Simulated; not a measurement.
**O: density, localisation and related maps**

Input

```
crystal:
  lattice:
    - [4.0689305591, 0.0, -0.0511314365]
    - [0.0, 4.0261634352, 0.0]
    - [-1.0716212313, 0.0, 2.7914438287]
  atoms:
    - { symbol: O, position: [0.3407721668, 0.6840618692, 0.6697834721] }
    - { symbol: O, position: [0.6592278332, 0.6840618692, 0.8302165279] }
    - { symbol: O, position: [0.6592278332, 0.3159381308, 0.3302165279] }
    - { symbol: O, position: [0.3407721668, 0.3159381308, 0.1697834721] }
kpoints:
  mp_grid: { grid: [6, 4, 6] }
  band_path:
    path:
      - [0.0, 0.0, 0.0]
      - [0.0, 0.5, 0.0]
      - [0.0, 0.5, 0.5]
      - [0.0, 0.0, 0.5]
      - [-0.5, 0.0, 0.5]
      - [-0.5, 0.5, 0.5]
      - [-0.5, 0.5, 0.0]
      - [-0.5, 0.0, 0.0]
    npoints: 1
hamiltonian:
  xc: hse06
scf:
  occupations: { method: fixed }
  n_extra_bands: 5
output:
  forces: true
  stress: true
  eigenvalues: true
  write_density: true
  write_potential: true
  elf: true
  volumetric_format: npy
```

Command:

```sh
dft run input.yaml --threads 4 --pin off --max-ram 4608MiB --backend cpu --events-out ev --progress --plain --runs-dir out
```

Below, planes, directions and counts refer to the standardised cell (a = 2.99 Å, b = 7.56 Å, c = 4.03 Å, α = 90.00°, β = 90.00°, γ = 89.83°).

Space group P2/c; a cell that goes back to a database of computed crystals (as listed there, or changed since), not necessarily the ambient phase; started from the database structure prototype, which need not be the ambient phase; changed on purpose from its base cell (uniaxial x strain +0.7%); not relaxed (largest force 1.4 eV/Å); computed pressure about −3 GPa in this cell.

These are results of DFT, HSE06, plane waves, PAW, not measurements.

The density is the valence pseudo-density of a PAW calculation; it isn't the true density close to the nuclei.

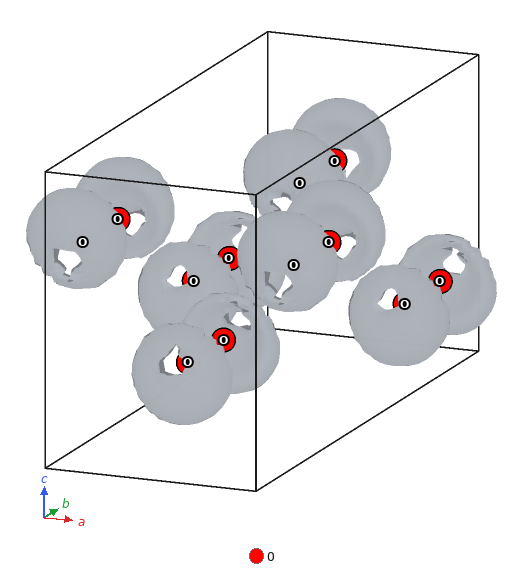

Figure 1. Isosurface of the electron localisation function at 0.85 (grey), seen slightly off an axis. Only the valence region is drawn (cores and ρ < 0.01 e/Å³ removed). Sticks mark near contacts.

What do the ELF domains correspond to?

At this value the surface marks out eight lobes on O, pointing away from the bonds (lone pairs, which may merge into one lobe), counted in one cell of 8 atoms. Any copies at cell faces, edges or corners count once. Along the contacts the grid gives the following. O–O (1.20 Å): the ELF peaks at about 0.75 between the atoms (inside overlapping PAW spheres, so only a guide); a covalent bond.

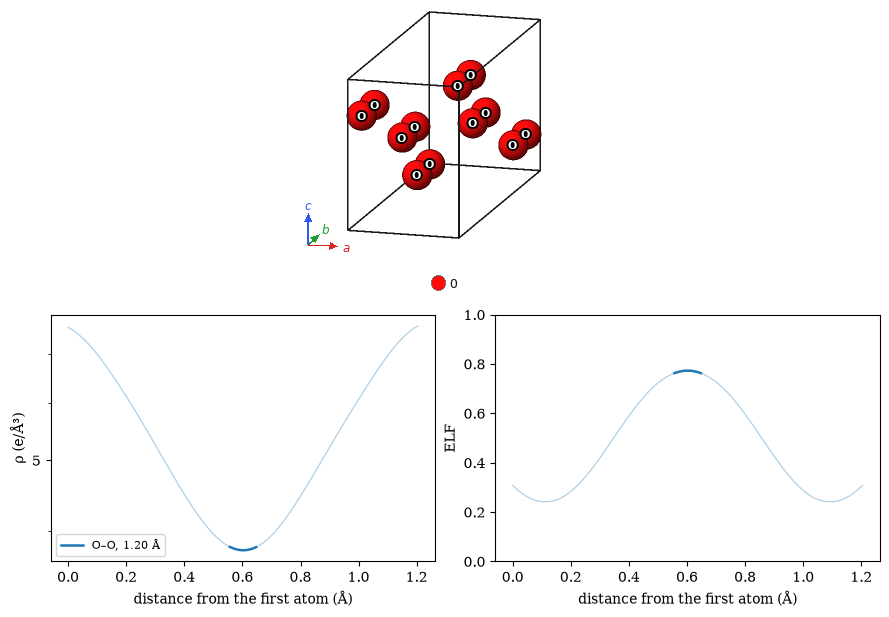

Figure 2. Valence pseudo-density and electron localisation function along straight lines between neighbouring atoms. Thin, pale parts lie inside the atomic spheres. The structure is drawn too.

What can be read from the curves?

O–O (1.20 Å): the density is about 3.8 e/Å³ at the midpoint; the ELF peaks at about 0.75 between the atoms (inside overlapping PAW spheres, so only a guide) (localised, covalent bonding).

Metal or insulator at this level of theory?

It is gapped, with a Kohn–Sham gap of 1.7 eV on the k-point mesh (the band edges may lie off the mesh, which would make the gap smaller).

Run time: the HSE06 single point behind this (4 atoms in its input) took 79 s (wall time) on 4 threads of AMD EPYC 7571, with a peak memory of 1.3 GiB. The host was shared with other jobs. The program was a development build.
